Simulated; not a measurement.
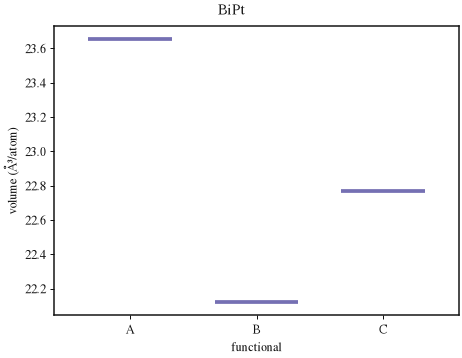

The plot gives the computed volume by functional for BiPt, space group P6_3/mmc (No. 194). The labels are replaced by letters. In alphabetical order the cases are: LDA; PBE; PBE+D3(BJ).

The cell holds 4 atoms.

Calculation: volume and cell lengths of one structure relaxed by several density functionals; plane waves with PAW datasets, Γ-centred k mesh. All runs: no spin polarisation.

```
       setting     value
   occupations  Gaussian
smearing width    0.1 eV
```

The space group named is that of the starting cell.

**Which letter stands for which functional?**

A: PBE (23.7 Å³/atom); B: LDA (22.1 Å³/atom); C: PBE+D3(BJ) (22.8 Å³/atom).

Cost: 3 of the runs behind this (inputs of 4 atoms) needed 37 to 42 s of wall time each, on one thread of Intel Xeon 6975P-C (Granite Rapids). The hosts were shared with other jobs. The program was a development build.
